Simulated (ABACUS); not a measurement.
**BiTe: 7 runs along one coordinate**

System: BiTe (Fm-3m, 2 atoms in the cell).
Method: Kohn-Sham DFT of a periodic cell, PBE, PseudoDojo NC SR 0.4.1 PBE standard, no spin polarisation (ABACUS 3.10.1).

The 7 runs differ only in the geometry, by an even scaling of the cell at fixed fractional positions. The structure derives from an entry of the Crystallography Open Database.

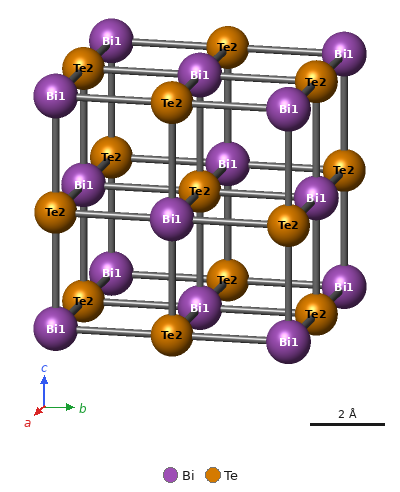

Figure 1. The structure of run 4 (ball-and-stick view of the cell 4 times as large as that of the calculation, set on its symmetry axes, seen slightly off an axis; atoms are numbered from 1 in the order of the input).

### Input file of run 4
```
INPUT_PARAMETERS
suffix              BiTe
calculation         scf
basis_type          lcao
pseudo_dir          ./
orbital_dir         ./
symmetry            1
dft_functional      pbe
ecutwfc             100
pseudo_rcut         10
nspin               1
nbands              20
ks_solver           genelpa
smearing_method     fd
smearing_sigma      0.00367493
scf_thr             1e-07
scf_nmax            100
mixing_type         broyden
mixing_beta         0.7
cal_force           1
cal_stress          1
out_mul             1
```

### File STRU of run 4
```
ATOMIC_SPECIES
Bi 208.9804 Bi.upf
Te 127.6000 Te.upf

NUMERICAL_ORBITAL
Bi_confined-atom_8au_2s2p2d.orb
Te_confined-atom_8au_2s2p2d.orb

LATTICE_CONSTANT
1.8897261246

LATTICE_VECTORS
0.0000000000 3.2350000000 3.2350000000
3.2350000000 0.0000000000 3.2350000000
3.2350000000 3.2350000000 0.0000000000

ATOMIC_POSITIONS
Direct

Bi
0.0
1
0.0000000000 0.0000000000 0.0000000000 1 1 1

Te
0.0
1
0.5000000000 0.5000000000 0.5000000000 1 1 1
```

### File KPT of run 4
```
K_POINTS
0
Gamma
7 7 7 0 0 0
```

Command:
```bash
OMP_NUM_THREADS=1 mpirun -np 4 abacus > log
```

Run 2 differs from it as follows:
```diff
-0.0000000000 3.2350000000 3.2350000000
-3.2350000000 0.0000000000 3.2350000000
-3.2350000000 3.2350000000 0.0000000000
+0.0000000000 3.1912784242 3.1912784242
+3.1912784242 0.0000000000 3.1912784242
+3.1912784242 3.1912784242 0.0000000000
```

### Results, with one run withheld

```tsv
run	volume per atom (Å³)	free energy per atom, from the lowest run given (meV)	pressure (GPa)
1	31.824	55.41	5.71
2	32.501	?	?
3	33.178	18.71	3.07
4	33.855	8.28	1.95
5	34.532	2.13	0.95
6	35.209	0.00	0.05
7	35.886	1.62	−0.76
```

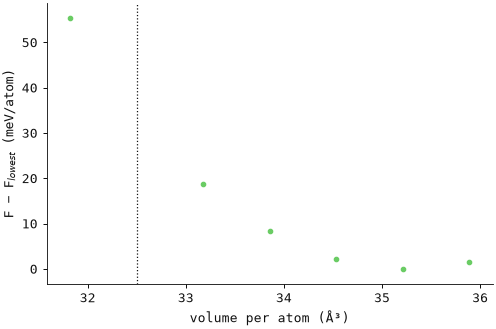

Figure 2. Free energy per atom of the runs given; the dotted line marks run 2.

What should run 2 give?

A cubic polynomial in V^(−2/3) (the Birch–Murnaghan form), fitted to the 6 runs given, misses them by at most 0.07 meV per atom. With x = V^(−2/3) − 0.09521 Å⁻², it reads F = 6.1316 + 5579.3 x + 1.2882e+06 x² + 3.8796e+06 x³ (meV per atom). At run 2 it gives 34.31 meV per atom, and the run itself gives 34.26. The slope of the fit gives a pressure −dF/dV of 4.31 GPa there, and the run prints 4.32 GPa. The fit has its minimum at 35.246 Å³ per atom, where V d²F/dV² gives 44.2 GPa: the bulk modulus at this level, since symmetry fixes the shape and the positions.

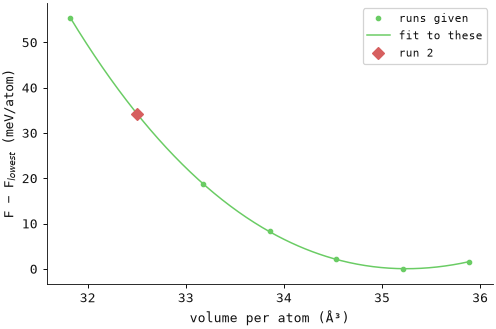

Figure 3. The fit and the withheld run.

### Some lines of the output (run 2)
```
[...]
                             Volume (A^3) = 65.0015
 E_Fermi        0.7948687606         10.8147443066
 E_Fermi        0.7928445249         10.7872031661
 E_Fermi        0.7938494555         10.8008759485
 E_Fermi        0.7940104616         10.8030665500
 E_Fermi        0.7941230854         10.8045988745
 E_Fermi        0.7941450779         10.8048980974
 E_Fermi        0.7941486369         10.8049465212
 E_KS(sigma->0) -373.8079296807      -5085.9178012405
 E_Fermi        0.7941483394         10.8049424725
 final etot is -5085.9266003 eV
 EFERMI = 10.804942472 eV
 TOTAL-PRESSURE: 43.170562 KBAR
 !FINAL_ETOT_IS -5085.9266002855883926 eV
```

Notes: Points of doubt noted for this run: home made orbitals. Spin–orbit coupling is left out, which matters for Bi.

Wall time of the runs with 2 atoms in the input: PBE equation of state (6 runs), 5.2 to 5.7 s each; PBE single point, 5.6 s. They ran on 4 MPI ranks of AMD EPYC 7B13 (Zen 3). Each time covers all that its run computed. The hosts were shared, so the times are rough.
